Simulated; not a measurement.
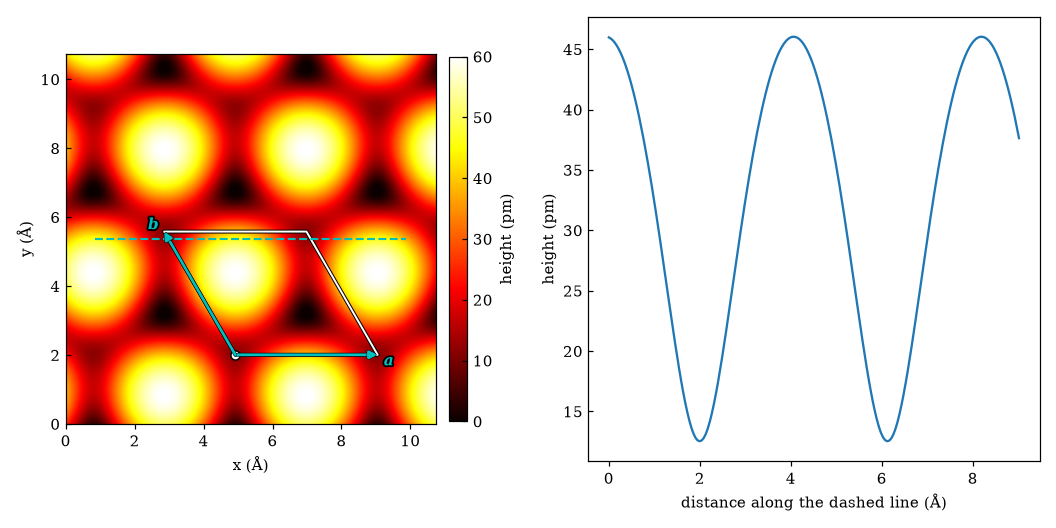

Constant-current image at a set point of 1.9 × 10⁻⁴ e/Å³ of CuI(001) (P-3m1 bulk, the cell from a database of computed structures, not from a measurement, 8 atomic planes (those closer than 0.6 Å count as one), 11 Å, I-terminated), sample bias −2.95 V. The white outline is the surface cell of the coordinates below, with its origin (dot) on a lattice point and its vectors a and b marked. The right panel is the profile along the dashed line.

The STM signal is simulated in the Tersoff–Hamann approximation. Zero bias is put in the middle of the gap by convention. Bias windows are sharp sums over the levels of the k mesh.

All numbers here come from an electronic-structure code, DFT PBE+D3(BJ), scalar-relativistic, plane waves, PAW. Cutoff 420 eV, 15 × 15 k-points, Gaussian smearing 0.05 eV, dipole correction. The slab is a cut without reconstruction beyond its cell, at the source's lattice constants, with its lower half held fixed and the rest relaxed. No spin polarisation (the relaxation was started with spin and lost its moment; a magnetic state may still lie lower). No Hubbard term. Spin–orbit coupling is left out; with I it can shift levels and gaps.

```cif
data_structure
_symmetry_space_group_name_H-M 'P 1'
_symmetry_Int_Tables_number 1
_cell_length_a 4.1286
_cell_length_b 4.1286
_cell_length_c 28.2882
_cell_angle_alpha 90.000
_cell_angle_beta 90.000
_cell_angle_gamma 120.000
_cell_volume 417.59
loop_
_atom_site_label
_atom_site_type_symbol
_atom_site_fract_x
_atom_site_fract_y
_atom_site_fract_z
_atom_site_occupancy
I1 I 0.66667 0.33333 0.30048 1
Cu1 Cu 0.33333 0.66667 0.34404 1
Cu2 Cu 0.66667 0.33333 0.39160 1
I2 I 0.33333 0.66667 0.43517 1
I3 I 0.66667 0.33333 0.55056 1
Cu3 Cu 0.33333 0.66667 0.59375 1
Cu4 Cu 0.66667 0.33333 0.64184 1
I4 I 0.33333 0.66667 0.68538 1
```

The last single point, restarted from the relaxation's density, took 2.4 min on 2 threads of Arm Neoverse N1, with other jobs on the host, peak memory 1.1 GiB.

Which atoms or sites appear bright, which dark, and how strong is the contrast?

The brightest spots lie over the top I atoms; the darkest points are over the Cu atoms 1.2 Å below the top plane. The corrugation is 60 pm at a mean tip height of 2.9 Å.
